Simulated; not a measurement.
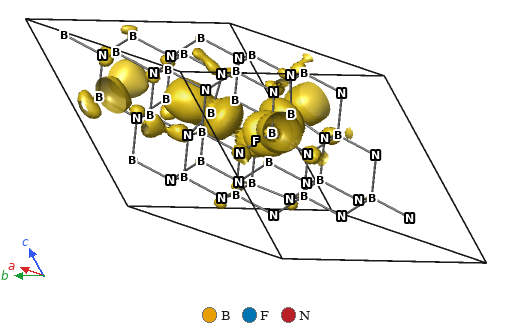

Figure 1: F on a nitrogen site in BN (54-site supercell, relaxed). Density of the Kohn–Sham states between +0.52 and +1.13 eV from the Fermi level (set midway between the highest filled and lowest empty level), scaled to one electron: yellow surface at 0.01 1/Å³, in the supercell (defect at the centre) seen at an oblique angle.

Host space group F-43m; k mesh 2×2×2, Gaussian smearing of 0.05 eV; spin-polarised. The host cell comes from a database of computed structures, not from a measurement. Periodic copies of the defect are only 7.7 Å apart, so its states may overlap. The defect started at one place with small seeded moments; other sites and spin states weren't tried.

Theory: DFT PBE, scalar-relativistic, plane waves, PAW.

In a PAW calculation such maps are meaningful between the atoms, not at the nuclei.

Question: Is this a localised defect state, and where does it sit?

Answer: The summed density of these states is spread over much of the cell: about 25 % lies on the five atoms within 2.0 Å of the site, out of 54. The largest shares are on the F atom at the site (10 %).
Shares are sums over atomic cells sized by the Bader volumes.
Projected on a minimal set of atomic orbitals, a measure other than the cells, its character is B 2p (70 %), N 2s (15 %) and N 2p (10 %).
The window holds 3.5 one-electron states a cell.
The perfect supercell's gap on this k mesh is 4.5 eV (semilocal functionals narrow gaps, and a coarse mesh can miss the band edges).

Time and hardware: 4 timed runs behind this (inputs of 54 atoms) took 1.4 s to 2.4 min of wall time each, on 4 threads of Intel Xeon 6975P-C (Granite Rapids). Launch command: `dft run input.yaml --threads 4 --pin off --max-ram 10240MiB --backend cpu --events-out ev --progress --plain --runs-dir out`. The machines were shared with other jobs. The program was a development build.
